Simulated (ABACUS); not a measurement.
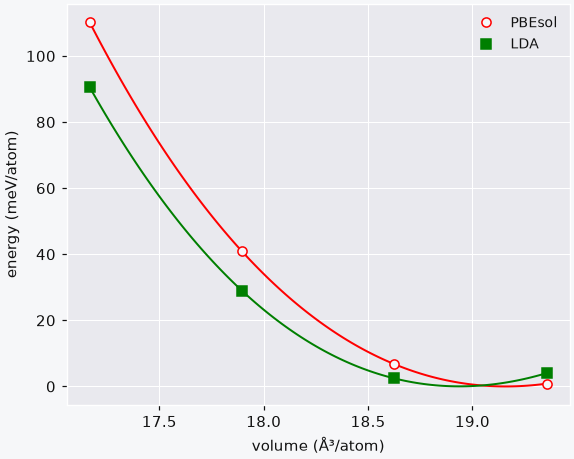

Plotted: energy against volume, with one curve for each functional, for PtS₂ (space group P-3m1).

Calculation (ABACUS 3.10.1): DFT in plane waves or numerical atomic orbitals with pseudopotentials, no spin polarisation; energies at scaled volumes of the given cell, shape and fractions fixed, counted from the fit's minimum, third-order Birch-Murnaghan fit. All runs: no spin polarisation.

k mesh 6×6×4; occupations Fermi–Dirac; smearing width 0.05 eV; potentials SG15 ONCV 1.2 PBE; wave cutoff 1143 eV; density cutoff 4572 eV.

Q: Order the curves by fitted equilibrium volume, smallest first.

A: LDA 18.938, PBEsol 19.159 Å³/atom.

Q: Order the curves by fitted bulk modulus, smallest first.

A: PBEsol 138.1, LDA 145.2 GPa.

Note: spin-orbit coupling left out, heavy elements; the atomic fractions, and in a volume scan the shape, are frozen while scaling, which makes layered, chain and framework solids too stiff.

The computed values:

PBEsol:
```
volume (Å³/atom)  energy (meV/atom)
           17.17                110
           17.90                 41
           18.63                  7
           19.36                  1
```

LDA:
```
volume (Å³/atom)  energy (meV/atom)
           17.17              90.68
           17.90              28.96
           18.63               2.40
           19.36               4.02
```

Wall times with 3 atoms in the input, where recorded: LDA equation of state (4 runs), 25 to 28 s each; PBEsol equation of state (4 runs), 28 to 30 s each. They ran on 4 MPI ranks of Intel Xeon Platinum 8259CL (Skylake/Cascade Lake). Each time covers all that its run computed. The hosts were shared, so the times are rough.
